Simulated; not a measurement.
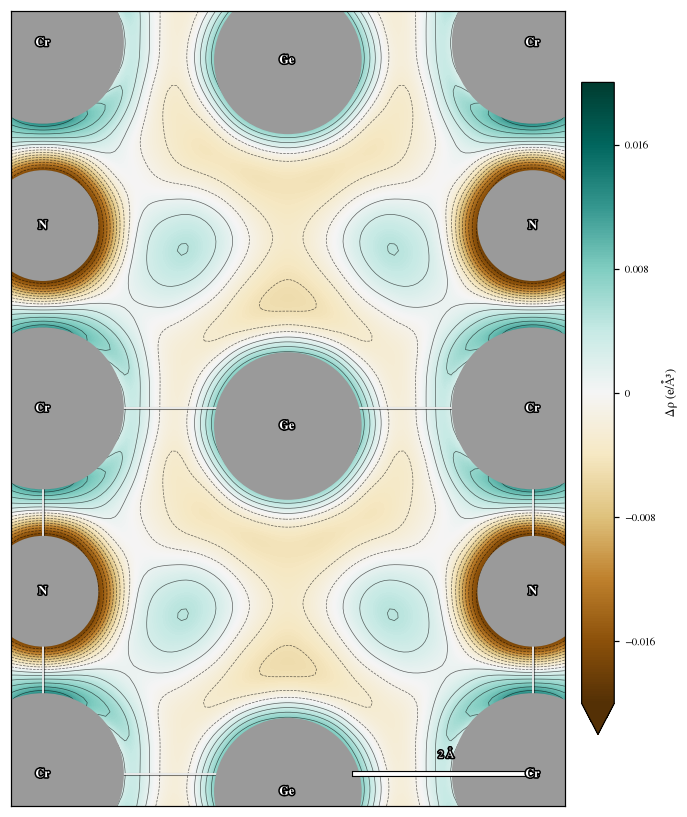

Cr₃GeN: difference of two self-consistent densities at the same geometry, ρ(LDA) − ρ(PBE), on the (100) plane of the conventional cell of the magnetic structure. Grey discs cover the cores, where the PAW densities can't be compared. Cores are masked to 0.9 Å (Cr), 0.8 Å (Ge) and 0.6 Å (N).

Space group P-42_1m; spin-polarised.

Both runs: unnamed code, scalar-relativistic, plane waves and PAW, same cutoff, k-points and PAW files (made with PBE).

```xyz
10
Lattice="5.3750 0.0000 0.0000 0.0000 5.3750 0.0000 0.0000 0.0000 4.0120" Properties=species:S:1:pos:R:3 pbc="T T T"
Cr    1.0970    3.7845    0.2628
Cr    3.7845    4.2780    3.7492
Cr    4.2780    1.5905    0.2628
Cr    1.5905    1.0970    3.7492
Cr    0.0000    0.0000    2.0060
Cr    2.6875    2.6875    2.0060
Ge    0.0000    2.6875    2.1986
Ge    2.6875    0.0000    1.8134
N     0.0000    0.0000    0.0000
N     2.6875    2.6875    0.0000
```

Question: How does the change of level move the electrons?

Answer: Against PBE, and outside the masked cores, the largest gain lies at the edge of the masked core of Cr, and the largest loss lies at the edge of the masked core of N.
- Bader charges are Cr +0.76, Ge −0.69 and N −1.58 e with PBE and Cr +0.70, Ge −0.57 and N −1.52 e with LDA.
- At this volume the pressure is −4 GPa with PBE and −21 GPa with LDA.
- The integrated |spin density| goes from 8.3 to 5.0 μB in the cell of the calculation, and part of the map comes from this change.

Run times: 4.3 min (LDA) and 4.9 min (base cell), on 2 threads of Arm Neoverse N1, with other jobs on the host.
